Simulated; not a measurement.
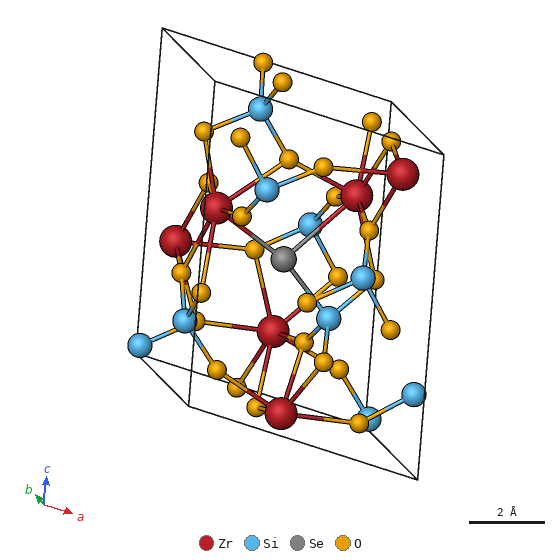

View slightly off an axis, drawn as a ball-and-stick model. The edges of the supercell are marked. The host is ZrSiO$_{4}$, in a cell of 36 sites, and the cell is neutral.

Identify the point defect.

Selenium on an oxygen site (a substitutional impurity). It is bonded to two Zr and one Si (about 2.4 to 2.6 Å to Zr, 2.1 Å to Si). Some metal-metal contacts may not be counted.

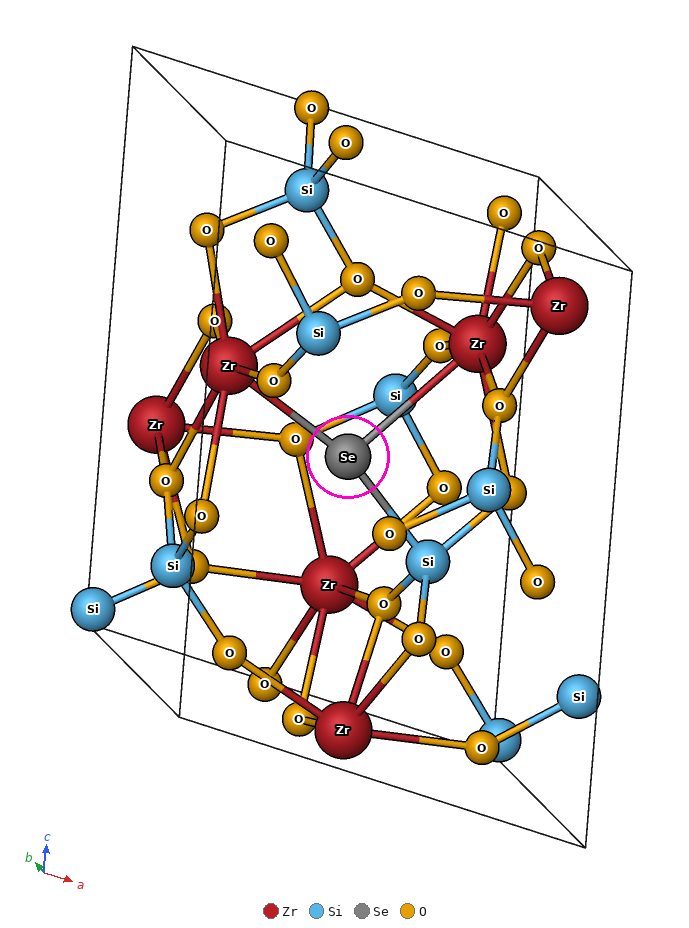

The same cell with a ring at the defect's site.

The atoms were relaxed in the host's cell with DFT PBE, scalar-relativistic, plane waves, PAW.

Cost: the PBE relaxation behind this (36 atoms in its input) needed 52 s on 8 threads of Arm Neoverse V1, with a peak memory of 2 GiB. The machine was shared, and the program was a development build.
